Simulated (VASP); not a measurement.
**Energy of VH2 along an even scaling of the cell**

System: VH2 (Fm-3m, 3 atoms in the cell).
Method: Kohn-Sham DFT of a periodic cell, PBE, VASP PAW PBE potentials, recommended, spin-polarised (VASP 6.6.1).

The 7 runs differ only in the geometry, by an even scaling of the cell at fixed fractional positions. The structure derives from an entry of the Crystallography Open Database.

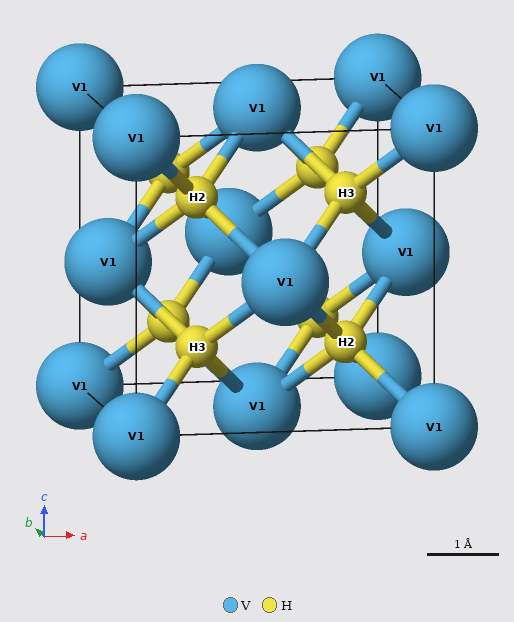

Figure 1. The structure of run 4 (ball-and-stick view of the cell 4 times as large as that of the calculation, set on its symmetry axes, seen slightly off an axis; atoms are numbered from 1 in the order of the input).

## INCAR of run 4
```
ALGO = Normal
EDIFF = 1E-7
ENCUT = 520
GGA = PE
ISIF = 2
ISMEAR = -1
ISPIN = 2
LASPH = T
LCHARG = F
LMAXMIX = 4
LORBIT = 11
LREAL = F
LWAVE = F
MAGMOM = 2 0 0
NBANDS = 18
NELM = 150
PREC = Accurate
SIGMA = 0.05
```

## KPOINTS of run 4
```
k-points
0
Gamma
  11 11 11
```

## POSCAR of run 4
```
VH2
1.0
    0.0000000000      2.1355000000      2.1355000000
    2.1355000000      0.0000000000      2.1355000000
    2.1355000000      2.1355000000      0.0000000000
V H
1 2
Direct
    0.0000000000      0.0000000000      0.0000000000
    0.7500000000      0.7500000000      0.7500000000
    0.2500000000      0.2500000000      0.2500000000
```

Command:
```bash
cat potpaw_PBE.64/V_sv/POTCAR potpaw_PBE.64/H/POTCAR > POTCAR
mpirun -np 1 vasp_std > vasp.out
```

Run 5 has the same physical settings and fractional positions; its lattice vectors (Å) are:
```
   0.000000    2.149643    2.149643
   2.149643    0.000000    2.149643
   2.149643    2.149643    0.000000
```

## Results, with one run withheld

```tsv
run	volume per atom (Å³)	free energy per atom, from the lowest run given (meV)	pressure (GPa)
1	6.103	1.50	3.53
2	6.233	0.00	−0.31
3	6.363	1.44	−3.75
4	6.492	5.55	−6.85
5	6.622	?	?
6	6.752	20.70	−12.16
7	6.882	31.30	−14.42
```

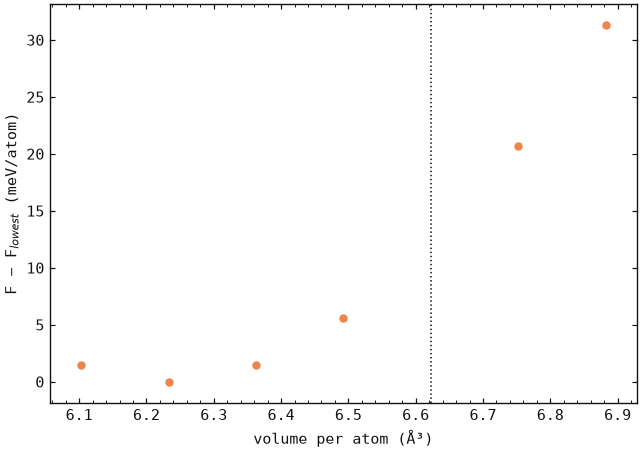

Figure 2. Free energy per atom of the runs given; the dotted line marks run 5.

Estimate the energy of run 5 from the others.

A cubic polynomial in V^(−2/3) (the Birch–Murnaghan form), fitted to the 6 runs given, misses them by at most 0.01 meV per atom. With x = V^(−2/3) − 0.28826 Å⁻², it reads F = 4.3457 − 1235.6 x + 87510 x² + 24565 x³ (meV per atom). At run 5 it gives 12.04 meV per atom, and the run itself gives 12.04. The slope of the fit gives a pressure −dF/dV of −9.39 GPa there, and the run prints −9.64 GPa. The two needn't agree exactly: the fit is approximate, and the printed stress carries an error of its own. The fit has its minimum at 6.232 Å³ per atom, where V d²F/dV² gives 175 GPa: the bulk modulus at this level, since symmetry fixes the shape and the positions.

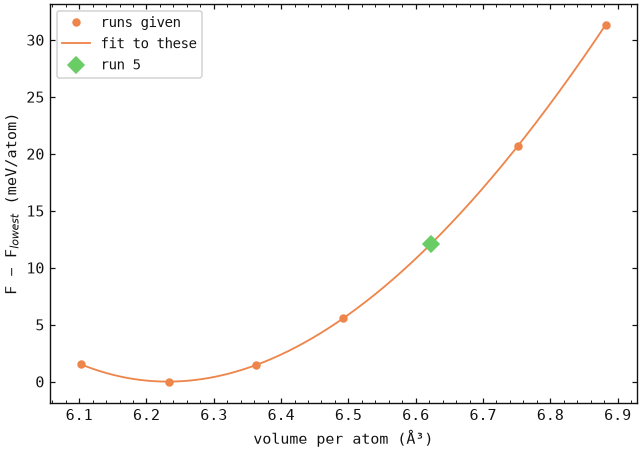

Figure 3. The fit and the withheld run.

## OSZICAR and lines of OUTCAR (run 5)
```
N       E                     dE             d eps       ncg     rms          rms(c)
DAV:   1     0.112877064209E+03    0.11288E+03   -0.72481E+03  4032   0.872E+02
DAV:   2    -0.158042712061E+02   -0.12868E+03   -0.12220E+03  4180   0.277E+02
DAV:   3    -0.185142075267E+02   -0.27099E+01   -0.26879E+01  4442   0.437E+01
DAV:   4    -0.185256868964E+02   -0.11479E-01   -0.11478E-01  4526   0.305E+00
DAV:   5    -0.185257761506E+02   -0.89254E-04   -0.89253E-04  4380   0.257E-01    0.232E+01
DAV:   6    -0.163691345755E+02    0.21566E+01   -0.28028E+00  4166   0.279E+01    0.364E+00
DAV:   7    -0.163670518324E+02    0.20827E-02   -0.31646E-01  4198   0.501E+00    0.306E+00
DAV:   8    -0.163584930802E+02    0.85588E-02   -0.16178E-02  4326   0.151E+00    0.186E+00
DAV:   9    -0.163604620976E+02   -0.19690E-02   -0.62324E-03  4266   0.693E-01    0.378E-01
DAV:  10    -0.163610515140E+02   -0.58942E-03   -0.11792E-03  4208   0.338E-01    0.216E-01
DAV:  11    -0.163612067859E+02   -0.15527E-03   -0.15709E-04  4386   0.131E-01    0.398E-02
DAV:  12    -0.163612175895E+02   -0.10804E-04   -0.15996E-05  4212   0.404E-02    0.154E-02
DAV:  13    -0.163612200512E+02   -0.24617E-05   -0.17191E-06  4350   0.157E-02    0.709E-03
DAV:  14    -0.163612203149E+02   -0.26369E-06   -0.27014E-07  4230   0.467E-03    0.309E-03
DAV:  15    -0.163612204475E+02   -0.13269E-06   -0.18652E-07  4144   0.432E-03    0.172E-03
DAV:  16    -0.163612204570E+02   -0.94824E-08   -0.27007E-08  2176   0.141E-03
   1 F= -.16361220E+02 E0= -.16354778E+02  d E =-.128845E-01  mag=     0.0003
[... from OUTCAR:]
  free energy    TOTEN  =       -16.36122046 eV
  energy without entropy =      -16.34833600  energy(sigma->0) =      -16.35477823
 E-fermi :   7.8572     XC(G=0): -12.0239     alpha+bet :-15.4506
  free  energy   TOTEN  =       -16.3612204570 eV
  energy  without entropy=      -16.3483359977  energy(sigma->0) =      -16.35477823
```

Wall-clock times with 3 atoms in the input: PBE single point, 30 s; PBE equation of state (6 runs), 26 to 37 s each. They ran on one MPI rank of Intel Xeon Platinum 8559C (Emerald Rapids). This isn't a like-for-like benchmark. The hosts were shared with other jobs.
